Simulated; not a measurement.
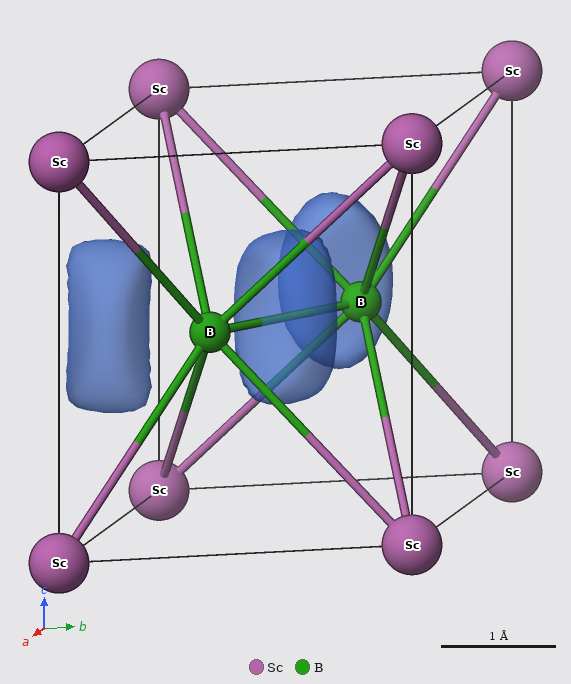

The picture shows: ScB2. Isosurface of the electron localisation function at 0.75 (blue), seen slightly off an axis. Only the valence region is drawn (cores and ρ < 0.01 e/Å³ removed). Sticks mark near contacts.

Space group P6/mmm; changed on purpose from its base cell (volume × 1.06, shape and atoms relaxed); computed pressure about −10 GPa in this cell; computed without spin polarisation.

These are results of an electronic-structure code, DFT r2SCAN, scalar-relativistic, plane waves, PAW, not measurements.

In a PAW calculation such maps are meaningful between the atoms, not at the nuclei.

Input file:

```
crystal:
  lattice:
    - [3.2015485712, 0.0, 0.0]
    - [-1.6007742856, 2.7726223941, 0.0]
    - [0.0, 0.0, 3.6001339439]
  atoms:
    - { symbol: Sc, position: [0.0, 0.0, 0.0] }
    - { symbol: B, position: [0.3333333333, 0.6666666667, 0.5] }
    - { symbol: B, position: [0.6666666667, 0.3333333333, 0.5] }
basis:
  ecutwfc: 500
kpoints:
  mp_grid: { grid: [18, 18, 12] }
hamiltonian:
  xc: r2scan
scf:
  occupations: { method: gaussian, width: 0.1 }
output:
  forces: true
  stress: true
  eigenvalues: true
  write_density: true
  write_potential: true
  elf: true
  volumetric_format: npy
relax:
  adjacent_minimum: "off"
  f_tol: 0.01
  max_steps: 30
  cell: { stress_tol: 0.1, fix: [volume] }
```

Launched as:

```sh
dft run input.yaml --threads 1 --pin off --max-ram 2560MiB --backend cpu --events-out ev --progress --plain --runs-dir out
```

Below, planes, directions and counts refer to the conventional cell (a = 3.20 Å, b = 3.20 Å, c = 3.61 Å, α = 90.00°, β = 90.00°, γ = 120.00°).

The fields are those of the run's last geometry, not of the input's.

### Identify the bonds, lone pairs and shells in this picture.

The surface consists of three regions between bonded B–B atoms, counted in one cell of 3 atoms. Any copies at cell faces, edges or corners count once.

Values along some short contacts:
B–B (1.85 Å): the ELF peaks at about 0.90 between the atoms. Sc–B (2.58 Å): the ELF peaks at about 0.65 in the valence shell of B, 0.8 Å from its nucleus, and is about 0.20 at the midpoint.

### Metal or insulator at this level of theory?

It is gapless in this calculation (a metal or semimetal).

A run of the r2SCAN fixed-volume relaxation behind this (3 atoms in its input) took 67 s of wall time on one thread of Arm Neoverse V1, with a peak memory of 0.49 GiB. The host was shared, and the program was a development build.
